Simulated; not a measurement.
## Electronic structure of Ge6H3CF2 (slab) in real space

```yaml
crystal:
  lattice:
    - [8.06015, 0.00000, 0.00000]
    - [0.00000, 8.06015, 0.00000]
    - [0.00000, 0.00000, 31.17038]
  atoms:
    - { symbol: Ge, position: [0.50000, 0.25000, 0.28499] }
    - { symbol: Ge, position: [0.50000, 0.75000, 0.28499] }
    - { symbol: Ge, position: [0.00000, 0.25000, 0.28499] }
    - { symbol: Ge, position: [0.00000, 0.75000, 0.28499] }
    - { symbol: Ge, position: [0.50000, 0.50000, 0.33070] }
    - { symbol: Ge, position: [0.50000, 0.00000, 0.33070] }
    - { symbol: Ge, position: [0.00000, 0.50000, 0.33070] }
    - { symbol: Ge, position: [0.00000, 0.00000, 0.33070] }
    - { symbol: Ge, position: [0.75000, 0.50000, 0.37642] }
    - { symbol: Ge, position: [0.75000, 0.00000, 0.37642] }
    - { symbol: Ge, position: [0.25000, 0.50000, 0.37642] }
    - { symbol: Ge, position: [0.25000, 0.00000, 0.37642] }
    - { symbol: Ge, position: [0.75051, 0.74997, 0.41951] }
    - { symbol: Ge, position: [0.74982, 0.24998, 0.41966] }
    - { symbol: Ge, position: [0.24999, 0.74996, 0.42429] }
    - { symbol: Ge, position: [0.24993, 0.24998, 0.42440] }
    - { symbol: Ge, position: [0.98953, 0.74991, 0.46838] }
    - { symbol: Ge, position: [0.98922, 0.24993, 0.46842] }
    - { symbol: Ge, position: [0.51099, 0.74988, 0.46804] }
    - { symbol: Ge, position: [0.51056, 0.24977, 0.46849] }
    - { symbol: Ge, position: [0.90729, 0.99981, 0.50892] }
    - { symbol: Ge, position: [0.90726, 0.50001, 0.50894] }
    - { symbol: Ge, position: [0.59350, 0.99913, 0.50868] }
    - { symbol: Ge, position: [0.59341, 0.50044, 0.50861] }
    - { symbol: H, position: [0.35011, 0.24997, 0.25448] }
    - { symbol: H, position: [0.35056, 0.75000, 0.25433] }
    - { symbol: H, position: [0.84711, 0.24998, 0.25555] }
    - { symbol: H, position: [0.84754, 0.74999, 0.25540] }
    - { symbol: H, position: [0.65255, 0.24999, 0.25543] }
    - { symbol: H, position: [0.65297, 0.74999, 0.25558] }
    - { symbol: H, position: [0.14951, 0.24998, 0.25436] }
    - { symbol: H, position: [0.15001, 0.74997, 0.25452] }
    - { symbol: H, position: [0.97260, 0.99968, 0.55587] }
    - { symbol: H, position: [0.97287, 0.50029, 0.55585] }
    - { symbol: H, position: [0.52824, 0.99643, 0.55556] }
    - { symbol: H, position: [0.52713, 0.50287, 0.55538] }
    - { symbol: F, position: [0.44134, 0.45426, 0.71279] }
    - { symbol: C, position: [0.49674, 0.44646, 0.67200] }
    - { symbol: F, position: [0.40522, 0.54580, 0.64677] }
    - { symbol: C, position: [0.51718, 0.26169, 0.65551] }
    - { symbol: F, position: [0.45062, 0.14482, 0.68097] }
    - { symbol: F, position: [0.46373, 0.24135, 0.61486] }
    - { symbol: C, position: [0.71273, 0.28012, 0.65869] }
    - { symbol: F, position: [0.79655, 0.24441, 0.62256] }
    - { symbol: F, position: [0.77743, 0.19533, 0.69202] }
    - { symbol: C, position: [0.69144, 0.47175, 0.66861] }
    - { symbol: F, position: [0.76576, 0.52524, 0.70461] }
    - { symbol: F, position: [0.73532, 0.56853, 0.63518] }
```

Relaxed with some atoms or directions held in place (force components of up to 0.5 eV/Å remain).

Method: DFT PBE+D3(BJ), scalar-relativistic, plane waves, PAW.

Core electrons are frozen (PAW), and the valence fields are smoothed inside the atomic spheres.

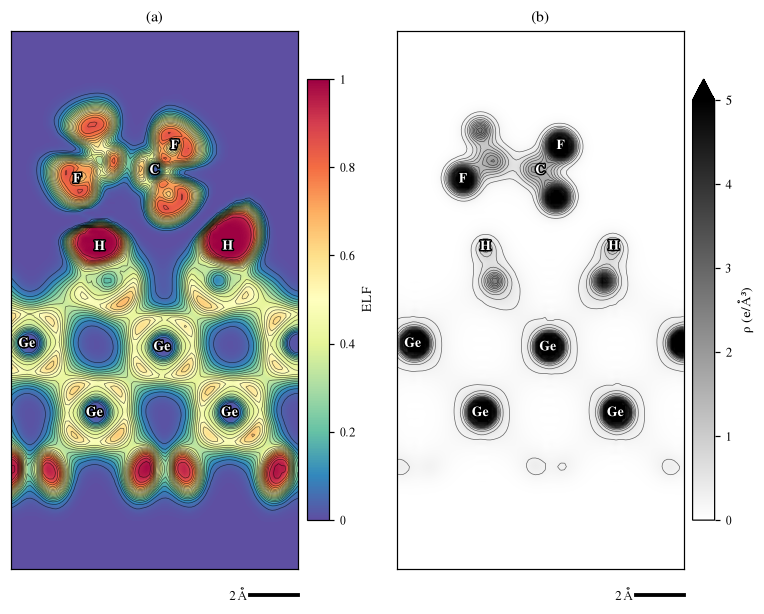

Figure 1. (a) ELF; (b) valence electron density on the (110) plane of the calculation cell, a cut from vacuum to vacuum.

Q: Describe what can be read from this map.

A: Atoms in the plane: Ge, H, F and C.
Atoms just off the plane (Ge, 0.5 Å away, H, 0.5 Å away, F, 0.3 Å away and C, 0.3 Å away) can leave unmarked features too.
C–F (1.35 Å): the density is about 2.3 e/Å³ at the midpoint; the ELF peaks at about 0.80 between the atoms, as expected for a polar covalent bond.
The density dies away to nearly zero in the vacuum.
The ELF also peaks beside F, away from the bonds: lone-pair regions.

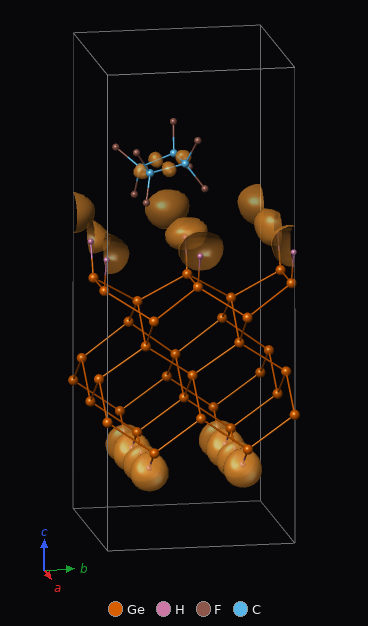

Figure 2. Isosurface of the electron localisation function at 0.9 (orange), seen slightly off an axis. Core shells and regions of very low density are left out. Sticks mark near contacts.

Q: Identify the bonds, lone pairs and shells in this picture.

A: The surface consists of four regions between bonded C–C atoms (shared pairs) and twelve regions around hydrogen nuclei, counted in one cell of 48 atoms. Counts are for one cell; the picture repeats the cell along the surface. Profiles from the grid: C–F (1.34 Å): the ELF peaks at about 0.80 between the atoms, as expected for a polar covalent bond. Ge–H (1.54 Å): the ELF climbs to about 1 towards the hydrogen.

Q: Does the calculation make it a metal, or give it a gap?

A: It is gapped, with a Kohn–Sham gap of 0.92 eV at the computed k-points, an upper bound to the gap of this method.

A run of the PBE+D3(BJ) relaxation behind this (48 atoms in its input) took 33 min of wall time on 8 threads of Intel Xeon Platinum 8259CL (Skylake/Cascade Lake), with a peak memory of 9.9 GiB. The command was `dft run input.yaml --threads 8 --pin off --max-ram 20480MiB --backend cpu --events-out ev --progress --plain --runs-dir out`. The host was shared, so the time is rough. The program was a development build.
